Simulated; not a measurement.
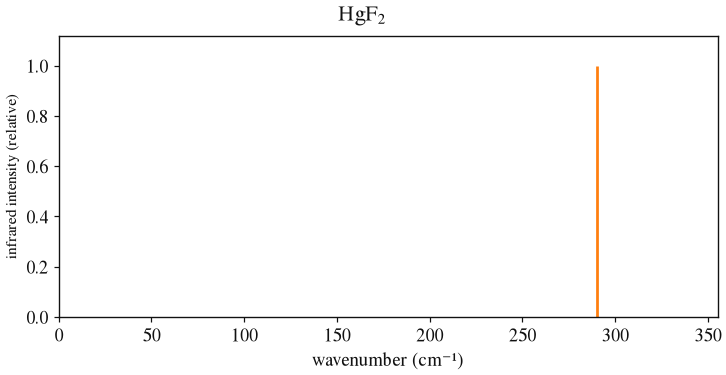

Computed with an electronic-structure code: infrared-active and silent optical phonons at the zone centre of an insulator with atoms at rest in the given cell, intensity summed over the level, zero macroscopic field, imaginary frequencies are negative; PAW. Level: PBEsol, no spin polarisation.

- wave cutoff: 420 eV
- k mesh: 10×10×10
- occupations: fixed
- pressure: 25 GPa

The given structure:
```
CELL_PARAMETERS angstrom
0.00000 2.62245 2.62245
2.62245 0.00000 2.62245
2.62245 2.62245 0.00000
ATOMIC_POSITIONS crystal
Hg 0.00000 0.00000 0.00000
F 0.25000 0.25000 0.25000
F 0.75000 0.75000 0.75000
```

**Figure.** Infrared spectrum of the zone-centre phonons for HgF₂, space group Fm-3m (No. 225). The spectrum is scaled to its strongest line. These are zero-field (TO) frequencies; inactive modes don't show.

The strongest infrared line is at 290.4 cm⁻¹, the only infrared-active level.

Keep in mind: gap may have closed between mesh points.

The PBEsol phonon run behind this needed 69 s of wall time on one thread of Intel Xeon 6975P-C (Granite Rapids). The command was `dft run input.yaml --threads 1 --pin off --max-ram 1228MiB --backend cpu --events-out ev --progress --plain --runs-dir out`. The host was shared, so the time is rough. The program was a development build.
